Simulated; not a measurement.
**SiO2: density, localisation and related maps**

```xyz
6
Lattice="4.2361 0.0000 0.0000 0.0000 4.2361 0.0000 0.0000 0.0000 2.6905" Properties=species:S:1:pos:R:3 pbc="T T T"
Si    2.1181    2.1181    1.3452
Si    0.0000    0.0000    0.0000
O     2.9357    2.9357    0.0000
O     0.8177    3.4185    1.3452
O     1.3004    1.3004    0.0000
O     3.4185    0.8177    1.3452
```

Space group P4₂/mnm; a cell that goes back to a database of computed crystals (as listed there, or changed since), not necessarily the ambient phase.

Computed with DFT PBE, scalar-relativistic, plane waves, PAW.

In a PAW calculation such maps are meaningful between the atoms, not at the nuclei.

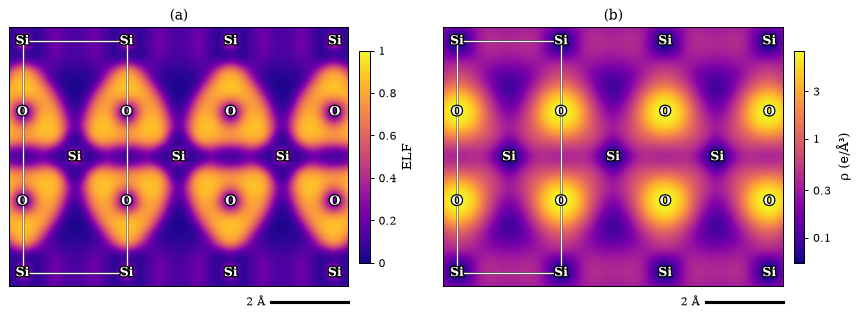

Figure 1. (a) ELF; (b) valence electron density on the (110) plane of the conventional cell.

> What do the fields say about this system?

- The plane passes through Si and O nuclei.
- Si–O (1.77 Å): ρ is about 0.93 e/Å³ halfway; the ELF peaks at about 0.85 between the atoms.
- Si–O (1.84 Å): ρ at the midpoint is about 0.79 e/Å³; the ELF peaks at about 0.85 between the atoms.
- Between the atoms the lowest density in this plane is 0.09 e/Å³.

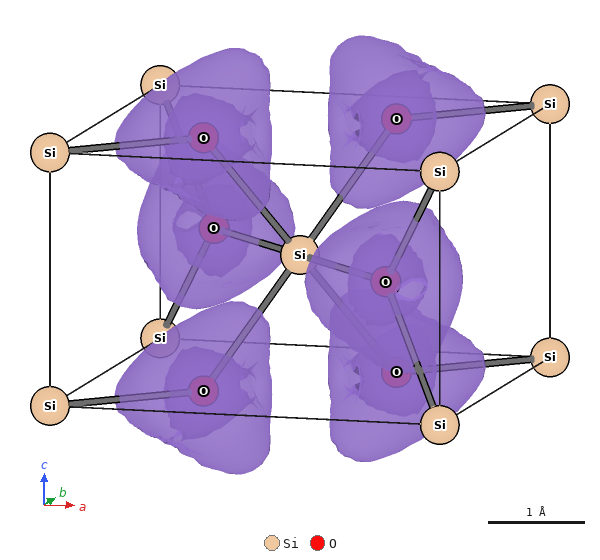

Figure 2. Isosurface of the electron localisation function at 0.75 (purple), seen slightly off an axis. Only the valence region is drawn (cores and ρ < 0.01 e/Å³ removed). Sticks mark near contacts.

> What do the ELF domains correspond to?

The ELF exceeds this value in four regions on O in which the atom's valence shell and bonds are merged, counted in one cell of 6 atoms. Any copies at cell faces, edges or corners count once.

> Metal or insulator at this level of theory?

It is gapped, with a Kohn–Sham gap of 5.0 eV on the k-point mesh, an upper bound to the gap of this method.

Cost: a run of the PBE single point behind this (6 atoms in its input) took 3.5 s (wall time) on one thread of Arm Neoverse V2, with a peak memory of 0.31 GiB. Launch command: `dft run input.yaml --threads 1 --pin off --max-ram 2560MiB --backend cpu --events-out ev --progress --plain --runs-dir out`. The host was shared, and the program was a development build.
